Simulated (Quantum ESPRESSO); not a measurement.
# Electronic-structure run of CdO

System: CdO (Fm-3m, 2 atoms in the cell).
Method: Kohn-Sham DFT of a periodic cell, M06L, SG15 PBE 1.2 (Quantum ESPRESSO 7.5).

The structure derives from an entry of the Crystallography Open Database. The run did not end well.

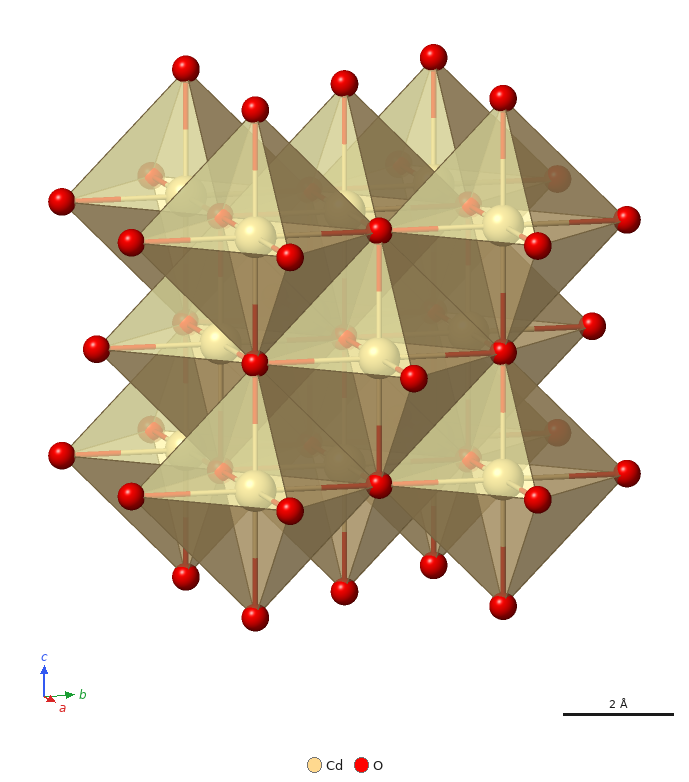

*The input geometry (polyhedral view of the cell 4 times as large as that of the calculation, set on its symmetry axes, seen slightly off an axis; polyhedra are completed across the faces of the cell). An atom can appear more than once, as a periodic image.*

### Input
```
&CONTROL
  calculation = 'scf'
  prefix = 'pwscf'
  outdir = './tmp'
  pseudo_dir = './pseudo'
  tprnfor = .true.
  tstress = .true.
  disk_io = 'low'
/
&SYSTEM
  ibrav = 0
  A = 3.32269476
  nat = 2
  ntyp = 2
  ecutwfc = 88
  nbnd = 20
  input_dft = 'XC-000I-000I-000I-000I-203L-233L'
  occupations = 'smearing'
  smearing = 'fd'
  degauss = 0.00367493
  nosym = .true.
/
&ELECTRONS
  conv_thr = 1d-08
  electron_maxstep = 120
  mixing_beta = 0.5
/
ATOMIC_SPECIES
Cd   112.4140 Cd_ONCV_PBE-1.2.upf
O     15.9990 O_ONCV_PBE-1.2.upf
CELL_PARAMETERS alat
   0.0000000000    0.7071067822    0.7071067822
   0.7071067822    0.0000000000    0.7071067822
   0.7071067822    0.7071067822    0.0000000000
ATOMIC_POSITIONS alat
Cd     0.0000000000    0.0000000000    0.0000000000
O      0.7071067822    0.7071067822    0.7071067822
K_POINTS automatic
8 8 8 0 0 0
```

Run on 1 thread of Arm Neoverse V1, 24 GiB of memory available, shared host.

Run as:
```bash
OMP_NUM_THREADS=1 pw.x -in pw.in > pw.out
```

### The program's output
```
This program is part of the open-source Quantum ESPRESSO suite
     for quantum simulation of materials; please cite
         "P. Giannozzi et al., J. Phys.:Condens. Matter 21 395502 (2009);
         "P. Giannozzi et al., J. Phys.:Condens. Matter 29 465901 (2017);
         "P. Giannozzi et al., J. Chem. Phys. 152 154105 (2020);
          URL
     in publications or presentations arising from this work. More details at

     IMPORTANT: XC functional enforced from input :
     Exchange-correlation= XC-000I-000I-000I-000I-203L-233L
                           (   0   0   0   0   0 203 233)
     Any further DFT definition will be discarded
     Please, verify this is what you really want

     G-vector sticks info
     --------------------
     sticks:   dense  smooth     PW     G-vecs:    dense   smooth      PW
     Sum         955     955    301                19579    19579    3383

     Using Slab Decomposition

     bravais-lattice index     =            0
     lattice parameter (alat)  =       6.2790  a.u.
     unit-cell volume          =     175.0463 (a.u.)^3
     number of atoms/cell      =            2
     number of atomic types    =            2
     number of electrons       =        26.00
     number of Kohn-Sham states=           20
     kinetic-energy cutoff     =      88.0000  Ry
     charge density cutoff     =     352.0000  Ry
     scf convergence threshold =      1.0E-08
     mixing beta               =       0.5000
     number of iterations used =            8  plain     mixing
     Exchange-correlation= XC-000I-000I-000I-000I-203L-233L
                           (   0   0   0   0   0 203 233)

     celldm(1)=   6.278983  celldm(2)=   0.000000  celldm(3)=   0.000000
     celldm(4)=   0.000000  celldm(5)=   0.000000  celldm(6)=   0.000000

     crystal axes: (cart. coord. in units of alat)
               a(1) = (   0.000000   0.707107   0.707107 )
               a(2) = (   0.707107   0.000000   0.707107 )
               a(3) = (   0.707107   0.707107   0.000000 )

     reciprocal axes: (cart. coord. in units 2 pi/alat)
               b(1) = ( -0.707107  0.707107  0.707107 )
               b(2) = (  0.707107 -0.707107  0.707107 )
               b(3) = (  0.707107  0.707107 -0.707107 )

     PseudoPot. # 1 for Cd read from file:
     Cd_ONCV_PBE-1.2.upf
     Pseudo is Norm-conserving, Zval = 20.0
     Generated using ONCVPSP code by D. R. Hamann
     Using radial grid of  602 points,  6 beta functions with:
                l(1) =   0
                l(2) =   0
                l(3) =   1
                l(4) =   1
                l(5) =   2
                l(6) =   2

     PseudoPot. # 2 for O  read from file:
     O_ONCV_PBE-1.2.upf
     Pseudo is Norm-conserving, Zval =  6.0
     Generated using ONCVPSP code by D. R. Hamann
     Using radial grid of  602 points,  4 beta functions with:
                l(1) =   0
                l(2) =   0
                l(3) =   1
                l(4) =   1

     atomic species   valence    mass     pseudopotential
     Cd               20.00   112.41400     Cd( 1.00)
     O                 6.00    15.99900     O ( 1.00)

     No symmetry found

   Cartesian axes

     site n.     atom                  positions (alat units)
         1        Cd     tau(   1) = (   0.0000000   0.0000000   0.0000000  )
         2        O      tau(   2) = (   0.7071068   0.7071068   0.7071068  )

     number of k points=   260  Fermi-Dirac smearing, width (Ry)=  0.0037

     Number of k-points >= 100: set verbosity='high' to print them.

     Dense  grid:    19579 G-vectors     FFT dimensions: (  40,  40,  40)

     WARNING: libxc functional with ID  203 depends
      on external parameters: check the user_guide of
      QE if you need to modify them or to check their
      default values.

     WARNING: libxc functional with ID  233 depends
      on external parameters: check the user_guide of
      QE if you need to modify them or to check their
      default values.

     Initial potential from superposition of free atoms

     starting charge      25.9646, renormalised to      26.0000
     Starting wfcs are random

     Self-consistent Calculation

     iteration #  1     ecut=    88.00 Ry     beta= 0.50
     Davidson diagonalization with overlap
     ethr =  1.00E-02,  avg # of iterations =  8.6

     total energy              =    -342.84079138 Ry
     estimated scf accuracy    <      28.36010262 Ry

     iteration #  2     ecut=    88.00 Ry     beta= 0.50
     Davidson diagonalization with overlap
     ethr =  1.00E-02,  avg # of iterations =  1.0

     total energy              =    -342.96227682 Ry
     estimated scf accuracy    <       5.06678610 Ry

     iteration #  3     ecut=    88.00 Ry     beta= 0.50
     Davidson diagonalization with overlap
     ethr =  1.00E-02,  avg # of iterations =  1.0

     total energy              =    -342.96450991 Ry
     estimated scf accuracy    <       0.99205474 Ry

     iteration #  4     ecut=    88.00 Ry     beta= 0.50
     Davidson diagonalization with overlap
     ethr =  3.82E-03,  avg # of iterations =  1.0
```

### What the run reported

- outcome: stopped at the time limit
- space group (tolerance 0.01 Å): Fm-3m (225)
- wall time: 5.9 min
- peak memory: 0.24 GiB

### Diagnosis

The run was cut off by its time limit, so the output is incomplete. Further notes kept with the run: potentials made for another functional. Points of doubt noted for this run: potentials made for another functional.
